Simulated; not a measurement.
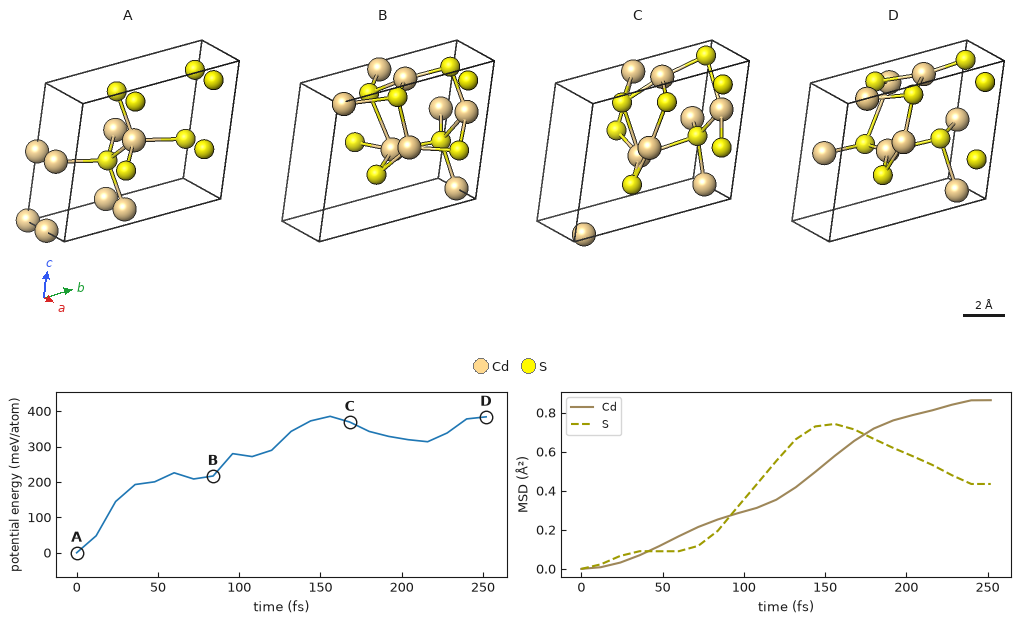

Molecular dynamics of a 16-atom cell of CdS (set up in F-43m), of which 252 fs are on record. Frames (A at 0 fs, B at 84 fs, C at 168 fs, D at 252 fs) and the history of the run. The picture is a ball-and-stick view of the reduced simulation cell, seen slightly off an axis. Atoms that leave the cell re-enter on the other side. Bonds to atoms that aren't drawn are left out. Lengths and directions refer to the drawn axes.

Computed with DFT PBEsol, scalar-relativistic, plane waves, PAW. Settings: plane-wave cutoff 420 eV; k-point mesh 2 × 2 × 2; Fermi-Dirac smearing 0.224 eV; volume 1.1 times that of the reference crystal; Langevin thermostat (NVT); set temperature 2600 K; time step 12 fs; friction 0.005 per fs.

What do the frames and curves show?

Root-mean-square distances from the starting positions over the second half, with the common drift of all atoms taken out: Cd 0.84 Å, S 0.77 Å. Against the typical shortest distance between atoms in the first frame, about 2.6 Å these are large excursions, but over 252 fs one can't yet tell strong vibration from the start of diffusion. Over the second half the temperature averages 2183 K (spread ±191 K). The potential energy in the second half lies on average 352 meV per atom above the first frame. The mean pressure there is −2.0 GPa. The time step of 12 fs is long for the fastest vibrations here (lightest element sulfur). The run was cut off by its time limit after 21 steps.

Run time: the PBEsol dynamics run behind this (16 atoms in its input) was stopped at its time limit after 3.4 min of wall time on 4 threads (processor not recorded). Launch command: `dft run input.yaml --threads 4 --pin off --max-ram 5120MiB --backend cpu --events-out ev --progress --plain --runs-dir out`. The program was a development build.
